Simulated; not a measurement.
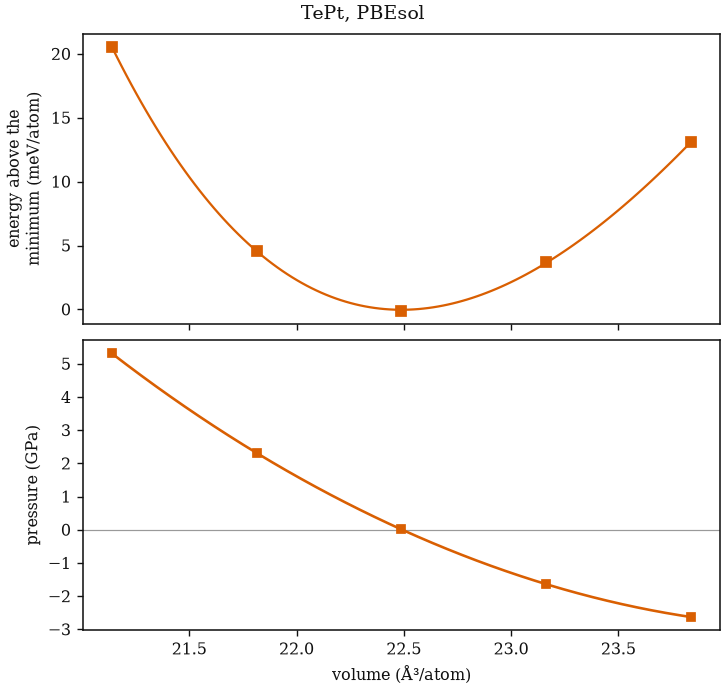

The picture above shows the energy above the minimum and pressure against volume for TePt, space group R-3m (No. 166).

Cell as given: a = 6.996 Å, b = 6.996 Å, c = 6.996 Å, α = 32.92°, β = 32.92°, γ = 32.92°; 4 atoms.

Computed with an electronic-structure code: third-order Birch-Murnaghan fit to density functional energies at scaled volumes of the given relaxed cell, shape and atoms relaxed at each volume (as far as symmetry leaves them free); energies count from the fitted minimum; plane waves with PAW datasets, Γ-centred k mesh. Level: PBEsol, no spin polarisation.

| setting | value |
| --- | --- |
| wave cutoff | 420 eV |
| k mesh | 12×12×12 |
| occupations | Gaussian |
| smearing width | 0.1 eV |

What equilibrium volume and bulk modulus follow from the curve?

Answer. A third-order Birch–Murnaghan fit gives V0 = 22.49 Å³/atom, B0 = 65 GPa.

Read off the course of the pressure.

Answer. It falls from 5.31 GPa at volume 21.140 Å³/atom to −2.63 GPa at 23.839 Å³/atom, and changes sign near 22.49 Å³/atom.

Is there a gap?

Answer. No, the levels on the k mesh show a metal at every point.

Note: pressure derivative unusual.

Wall times with 4 atoms in the input, where recorded: PBEsol fixed-volume relaxation (3 runs), 3.9 to 4.3 min each; PBEsol cell relaxation, 4.6 min. They ran on one thread of Arm Neoverse V1. The times give a sense of scale, and aren't a controlled comparison. The hosts were shared with other jobs. The program was a development build.
